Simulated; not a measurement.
HfS2: space group P-3m1 (No. 164), a = 3.606 Å, b = 3.606 Å, c = 5.770 Å, α = 90.00°, β = 90.00°, γ = 120.00°. Source: coordinates from a relaxation with DFT PBE+D3(BJ), scalar-relativistic, plane waves, PAW. Forms under 0.4 % of the area are left out.

Question: Which faces does the BFDH rule predict for this crystal?

Answer: The forms computed, by share of the surface:

| form | faces | d (Å) | share of area (%) |
| --- | --- | --- | --- |
| {100} | 6 | 3.123 | 52.0 |
| {001} | 2 | 5.770 | 48.0 |

Widths along a, b and c stand as 1.00 : 1.00 : 0.47.

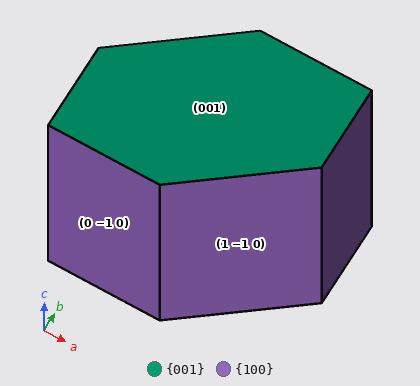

The computed shape, faces indexed. The rule is geometric and ignores bonding and growth conditions.

Time and hardware: a run of the PBE+D3(BJ) cell relaxation behind this (3 atoms in its input) took 49 s of wall time on one thread of Arm Neoverse V2. The host was shared, so the time is rough. The program was a development build.
